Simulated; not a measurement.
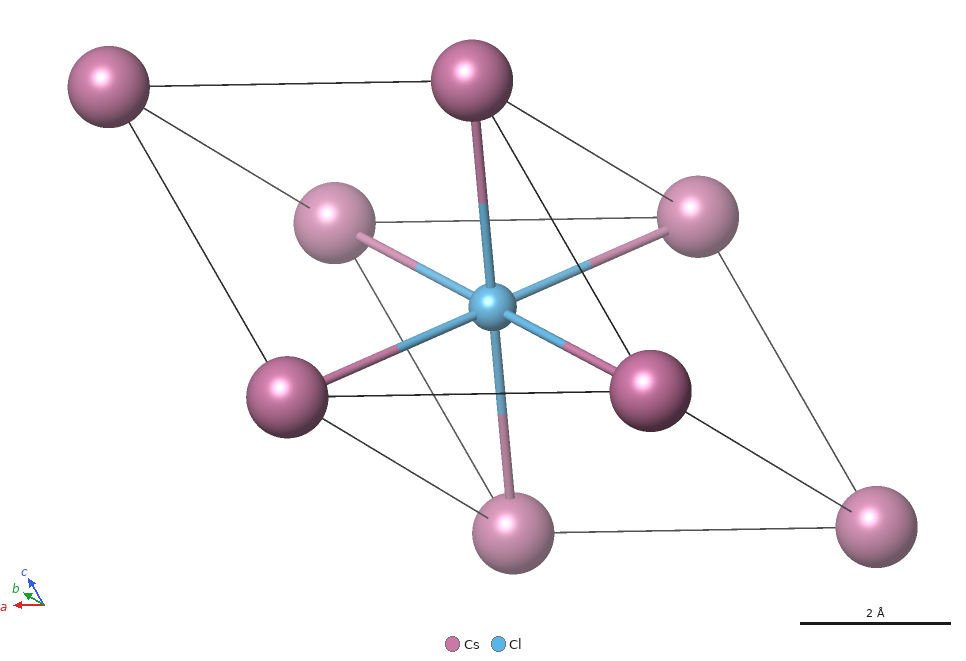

The crystal in a ball-and-stick representation, seen from a general direction. Thin lines show the simulation cell, with boundary atoms drawn in all their periodic places.

Input deck:
```yaml
crystal:
  lattice:
    - [0.0, 3.4439605499, 3.5020953324]
    - [3.4439605499, 0.0, 3.5020953324]
    - [3.4439605499, 3.4439605499, 0.0]
  atoms:
    - { symbol: Cs, position: [0.0, 0.0, 0.0] }
    - { symbol: Cl, position: [0.5, 0.5, 0.5] }
kpoints:
  mp_grid: { grid: [4, 4, 4] }
  band_path:
    path:
      - [0.0, 0.0, 0.0]
      - [0.5, 0.0, 0.5]
      - [0.625, 0.25, 0.625]
      - [0.375, 0.375, 0.75]
      - [0.5, 0.5, 0.5]
      - [0.5, 0.25, 0.75]
      - [0.0, 0.5, 0.5]
    npoints: 1
hamiltonian:
  xc: hse06
scf:
  occupations: { method: fixed }
  n_extra_bands: 4
output:
  forces: true
  stress: true
  eigenvalues: true
```
Run as:
```sh
dft run input.yaml --threads 4 --pin off --max-ram 5529MiB --backend cpu --events-out ev --progress --plain --runs-dir out
```

Computational set-up: DFT, HSE06, plane waves, PAW, a basis cut at 420 eV, 4×4×4 k-mesh, no spin polarisation.

### What does the calculation say: metal or gapped?

An insulator at this level, with a gap of 6.23 eV, indirect; the smallest direct gap is 6.30 eV.

### Under what pressure is the structure?

The computed pressure is 0.7 GPa (compressed: it would expand).

Starting structure: a structure listed in the Materials Project. The cell was then strained or its atoms displaced on purpose. The program was used for an electronic-structure calculation on it.

Cost: the HSE06 single point behind this (2 atoms in its input) took 11 s of wall time on 4 threads of Intel Xeon 6975P-C (Granite Rapids), with a peak memory of 1.1 GiB. The host was shared, and the program was a development build.
